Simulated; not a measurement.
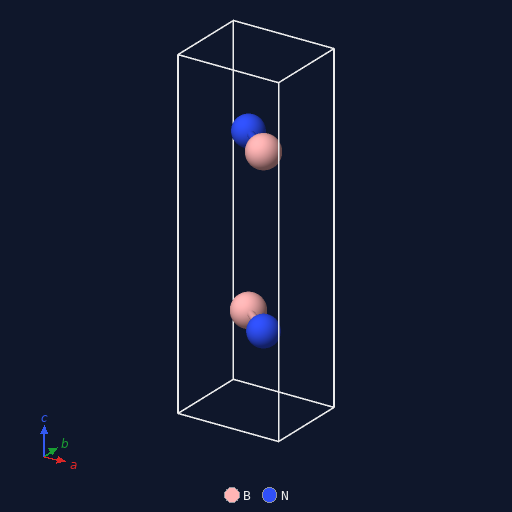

System: BN, space group P6_3/mmc (No. 194). The picture shows the conventional cell.

The given structure:
```
B N
1.0
     2.49011    0.00000    0.00000
    -1.24506    2.15650    0.00000
     0.00000    0.00000    5.80327
B N
2 2
Cartesian
  0.0000 1.4377 1.4508
  1.2451 0.7188 4.3525
  0.0000 1.4377 4.3525
  1.2451 0.7188 1.4508
```

Method: optical phonons of an insulator on the approach to the zone centre along x, y and z with the field of polar modes, imaginary frequencies are negative, field response on a mesh refined by the program; plane waves with PAW datasets. Level: PBEsol, no spin polarisation.

| setting | value |
| --- | --- |
| wave cutoff | 420 eV |
| k mesh | 12×12×4 |
| occupations | fixed |
| pressure | 8 GPa |

Predict the polar optical modes, transverse and longitudinal, for each direction of approach to the zone centre.

Along x the polar lines lie at 672.1, 1390.7, 1632.4 cm⁻¹; along y the polar lines lie at 672.1, 1390.7, 1632.4 cm⁻¹; along z the polar lines lie at 803.1, 1390.7 cm⁻¹ (lines above 2 % of the strongest).

```tsv
at	frequency (cm⁻¹)	degeneracy	dipole strength ((D/Å)²/amu)
x	87.4	2	0
x	215.5	1	0
x	672.1	1	10.3
x	782.5	1	0
x	1390.7	1	56
x	1393.0	2	0
x	1632.4	1	56
y	87.4	2	0
y	215.5	1	0
y	672.1	1	10.3
y	782.5	1	0
y	1390.7	1	56
y	1393.0	2	0
y	1632.4	1	56
z	87.4	2	0
z	215.5	1	0
z	782.5	1	0
z	803.1	1	10.3
z	1390.7	2	112
z	1393.0	2	0
```

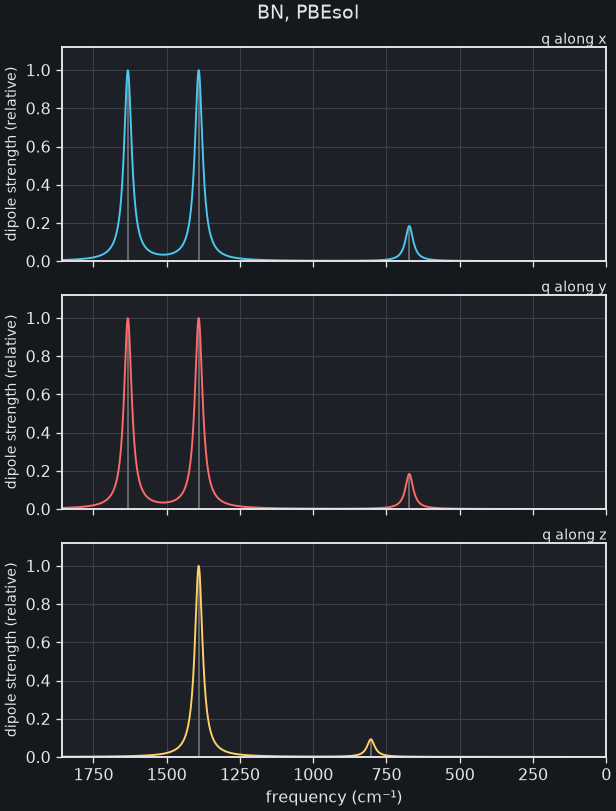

Lines are broadened by Lorentzians of 32 cm⁻¹ full width; each panel is scaled to its strongest line.

Time and hardware: the PBEsol phonon run behind this took 1.9 min on one thread of Arm Neoverse N1. Command: `dft run input.yaml --threads 1 --pin off --max-ram 1228MiB --backend cpu --events-out ev --progress --plain --runs-dir out`. The host was shared with other jobs. The program was a development build.
